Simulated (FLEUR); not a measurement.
# MnAu: 5 runs along one coordinate

System: MnAu (Pm-3m, 2 atoms in the cell).
Method: Kohn-Sham DFT of a periodic cell, LDA, all-electron, spin-polarised (FLEUR MaX-R8.1 (later development tree)).

The 5 runs differ only in the geometry, by an even scaling of the cell at fixed fractional positions. The structure derives from a Materials Project entry.

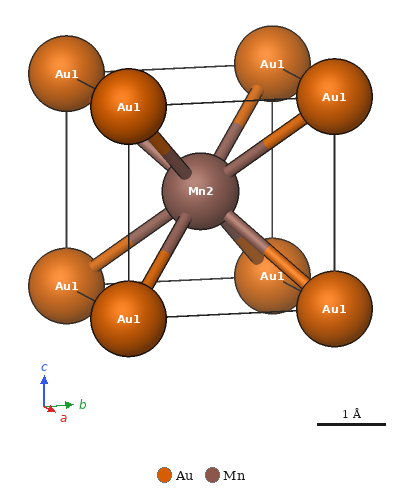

Figure 1. The structure of run 3 (ball-and-stick view of the cell of the calculation, seen slightly off an axis; atoms are numbered from 1 in the order of the input). An atom can appear more than once, as a periodic image.

### Input of run 3
```
<?xml version="1.0" encoding="UTF-8" standalone="no"?>
<fleurInput fleurInputVersion="0.39">
   <comment>
      MnAu                                                                                                
   </comment>
   <calculationSetup>
      <cutoffs Kmax="4.15" Gmax="12.9" GmaxXC="12.9" numbands="0"/>
      <scfLoop itmax="60" minDistance="0.00001" maxIterBroyd="15" imix="Anderson" alpha="0.05" precondParam="0.0" spinf="2.0" sdNocoIR="T"/>
      <coreElectrons ctail="T" frcor="F" kcrel="0" coretail_lmax="0"/>
      <xcFunctional name="vwn" relativisticCorrections="F"/>
      <magnetism jspins="2"/>
      <soc l_soc="F" theta="0.0" phi="0.0" spav="F"/>
      <expertModes spex="0" secvar="F"/>
      <geometryOptimization l_f="F" forcealpha="1.0" forcemix="BFGS" epsdisp="0.00001" epsforce="0.00001"/>
      <ldaU l_linMix="F" mixParam="0.05" spinf="1.0"/>
   </calculationSetup>
   <cell>
      <bzIntegration valenceElectrons="34.0" mode="hist" fermiSmearingEnergy="0.00183747">
         <kPointListSelection listName="default-1"/>
         <!-- k-points included here -->
         <xi:include xmlns:xi="http://www.w3.org/2001/XInclude" href="kpts.xml"> </xi:include>
      </bzIntegration>
      <!-- symmetry operations included here -->
      <xi:include xmlns:xi="http://www.w3.org/2001/XInclude" href="sym.xml"> </xi:include>
      <bulkLattice scale="1.0000000000">
         <bravaisMatrix>
            <row-1>    6.0617842262754751     0.0000000000000000     0.0000000000000000</row-1>
            <row-2>    0.0000000000000000     6.0617842262754751     0.0000000000000000</row-2>
            <row-3>    0.0000000000000000     0.0000000000000000     6.0617842262754751</row-3>
         </bravaisMatrix>
      </bulkLattice>
   </cell>
   <atomSpecies>
      <species name="Gold (Au)" element="Au" atomicNumber="79">
         <mtSphere radius="2.36" gridPoints="803" logIncrement="0.017"/>
         <atomicCutoffs lmax="10" lnonsphr="10"/>
         <electronConfig flipSpins="F">
            <coreConfig>(1s1/2) (2s1/2) (2p1/2) (2p3/2) (3s1/2) (3p1/2) (3p3/2) (4s1/2) (3d3/2) (3d5/2) (4p1/2) (4p3/2) (4d3/2) (4d5/2) (4f5/2) (4f7/2)</coreConfig>
            <valenceConfig>(5s1/2) (5p1/2) (5p3/2) (6s1/2) (5d3/2) (5d5/2)</valenceConfig>
            <stateOccupation state="(6s1/2)" spinUp="0.500000" spinDown="0.500000"/>
         </electronConfig>
         <energyParameters s="6" p="6" d="5" f="5"/>
         <lo type="SCLO" l="0" n="5" eDeriv="0"/>
         <lo type="SCLO" l="1" n="5" eDeriv="0"/>
         <lo type="SCLO" l="1" n="5" eDeriv="1"/>
         <lo type="SCLO" l="2" n="5" eDeriv="2"/>
         <lo type="SCLO" l="3" n="5" eDeriv="2"/>
      </species>
      <species name="Manganese 4.001" element="Mn" atomicNumber="25">
         <mtSphere radius="2.36" gridPoints="803" logIncrement="0.015"/>
         <atomicCutoffs lmax="10" lnonsphr="10"/>
         <electronConfig flipSpins="F">
            <coreConfig>(1s1/2) (2s1/2) (2p1/2) (2p3/2)</coreConfig>
            <valenceConfig>(3s1/2) (3p1/2) (3p3/2) (4s1/2) (3d3/2) (3d5/2)</valenceConfig>
            <stateOccupation state="(3d3/2)" spinUp="1.5005" spinDown="0.4995"/>
            <stateOccupation state="(3d5/2)" spinUp="3.0" spinDown="0.0"/>
         </electronConfig>
         <energyParameters s="4" p="4" d="3" f="4"/>
         <lo type="SCLO" l="0" n="3" eDeriv="0"/>
         <lo type="SCLO" l="1" n="3" eDeriv="0"/>
         <lo type="SCLO" l="1" n="3" eDeriv="1"/>
         <lo type="SCLO" l="2" n="3" eDeriv="2"/>
         <lo type="SCLO" l="3" n="4" eDeriv="2"/>
      </species>
   </atomSpecies>
   <atomGroups>
      <atomGroup species="Gold (Au)">
         <relPos label="                   1">.0000000000 .0000000000 .0000000000</relPos>
         <force calculate="T" relaxXYZ="TTT"/>
      </atomGroup>
      <atomGroup species="Manganese 4.001">
         <relPos label="                   2">1.000/2.000 1.000/2.000 1.000/2.000</relPos>
         <force calculate="T" relaxXYZ="TTT"/>
      </atomGroup>
   </atomGroups>
   <output dos="F" band="F" slice="F">
      <checks vchk="F" cdinf="F"/>
      <bandDOS minEnergy="-.5*Htr" maxEnergy="0.5*Htr" sigma="0.015" storeEVData="T"/>
      <vacuumDOS vacdos="F" integ="F" star="F" nstars="0" locx1="0.0" locy1="0.0" locx2="0.0" locy2="0.0" nstm="0" tworkf="0.0"/>
      <unfoldingBand unfoldBand="F" supercellX="1" supercellY="1" supercellZ="1"/>
      <plotting iplot="0" polar="F">
         <plot TwoD="T" vec1="  1.0  0.0  0.0" vec2="  0.0  1.0  0.0" vec3="  0.0  0.0  1.0" zero="  0.0  0.0  0.0" file="plot"/>
      </plotting>
      <chargeDensitySlicing numkpt="0" minEigenval="0.0" maxEigenval="0.0" nnne="0" pallst="F"/>
      <specialOutput eonly="F"/>
      <moessbauerParams electricFieldGradient="T" isomerShift="T" coreHyperfine="T" valenceHyperfine="T"/>
      <magneticCircularDichroism mcd="F" energyLo="-10.0" energyUp="0.0"/>
   </output>
  <!-- We include the file relax.xml here to enable relaxations (see documentation) -->
  <xi:include xmlns:xi="http://www.w3.org/2001/XInclude" href="relax.xml"> <xi:fallback/> </xi:include>
</fleurInput>
```

Command:
```bash
inpgen -f crystal.txt -profile fastHighL; fleur_MPI
```

Lattice vectors (Å) and fractional positions of run 3:
```
   3.207758    0.000000    0.000000
   0.000000    3.207758    0.000000
   0.000000    0.000000    3.207758
Au  0.000000  0.000000  0.000000
Mn  0.500000  0.500000  0.500000
```

Run 4 has the same physical settings and fractional positions; its lattice vectors (Å) are:
```
   3.249970    0.000000    0.000000
   0.000000    3.249970    0.000000
   0.000000    0.000000    3.249970
```

### Results, with one run withheld

```tsv
run	volume per atom (Å³)	free energy per atom, from the lowest run given (meV)
1	15.513	0.00
2	15.843	13.08
3	16.503	53.75
4	17.164	?
5	17.494	138.95
```

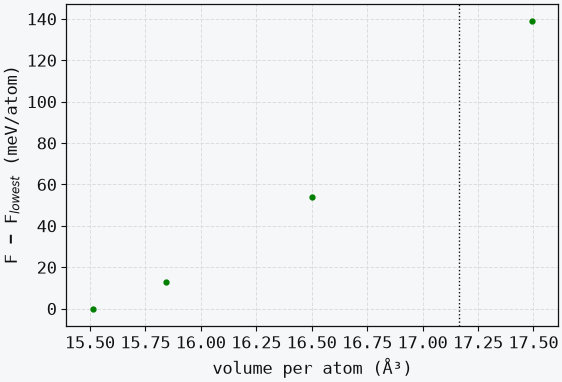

Figure 2. Free energy per atom of the runs given; the dotted line marks run 4.

Estimate the energy of run 4 from the others.

A quadratic polynomial in V^(−2/3) (the Birch–Murnaghan form), fitted to the 4 runs given, misses them by at most 0.41 meV per atom. With x = V^(−2/3) − 0.15549 Å⁻², it reads F = 40.197 − 10327 x + 5.0592e+05 x² (meV per atom). At run 4 it gives 107.63 meV per atom, and the run itself gives 107.80. The fit has no minimum inside this range.

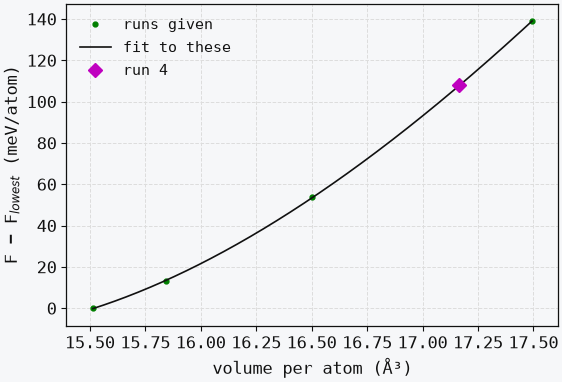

Figure 3. The fit and the withheld run.

### Output (run 4)
```
Welcome to FLEUR        (www.flapw.de)
      MaX-Release 8.1          (www.max-centre.eu)

 ========== k-point set info ==========
 Selected k-point list: default-1
 k-point list type: mesh
 8 x 8 x 8
 Number of k points: 35

 ------------Calculation Setup---------------------------
 Number of MPI-tasks      :            1
 Number of PE/node        :            1
 Number of OMP-threads    :            1
 Most efficient MPI parallelization for:
           1           5           7          35
 Additional eigenvalue parallelization possible
 Number of basis functions:          362
 Approximate size of matrices (H+S) per k-point:         0.002 GB
 --------------------------------------------------------

 Iteration:     1   Distance:      20.88885251 me/bohr^3

 Iteration:     2   Distance:      14.28438982 me/bohr^3

 Iteration:     3   Distance:       7.95711414 me/bohr^3

 Iteration:     4   Distance:       5.93957768 me/bohr^3

 Iteration:     5   Distance:       3.67433463 me/bohr^3

 Iteration:     6   Distance:       3.64649370 me/bohr^3

 Iteration:     7   Distance:       1.14630647 me/bohr^3

 Iteration:     8   Distance:       1.76577524 me/bohr^3

 Iteration:     9   Distance:       0.29043042 me/bohr^3

 Iteration:    10   Distance:       0.29193068 me/bohr^3

 Iteration:    11   Distance:       0.10238096 me/bohr^3

 Iteration:    12   Distance:       0.08261924 me/bohr^3

 Iteration:    13   Distance:       0.02571683 me/bohr^3

 Iteration:    14   Distance:       0.00696664 me/bohr^3

 Iteration:    15   Distance:       0.00582174 me/bohr^3

 Iteration:    16   Distance:       0.00561698 me/bohr^3

 Iteration:    17   Distance:       0.00290642 me/bohr^3

 Iteration:    18   Distance:       0.00060352 me/bohr^3

 Iteration:    19   Distance:       0.00023120 me/bohr^3

 Iteration:    20   Distance:       0.00009354 me/bohr^3

 Iteration:    21   Distance:       0.00008960 me/bohr^3

 Iteration:    22   Distance:       0.00001115 me/bohr^3

 Iteration:    23   Distance:       0.00000289 me/bohr^3

 ********************************************************************
 Run finished successfully
 Stop message:
   all done
 ********************************************************************
```

Notes: Spin–orbit coupling is left out, which matters for Au.

Cost: 5 timed runs behind this (LDA equation of state; inputs of 2 atoms) needed 1.9 to 2.5 min of wall time each (median 2.2 min), on one thread of Arm Neoverse N1. The hosts were shared with other jobs.
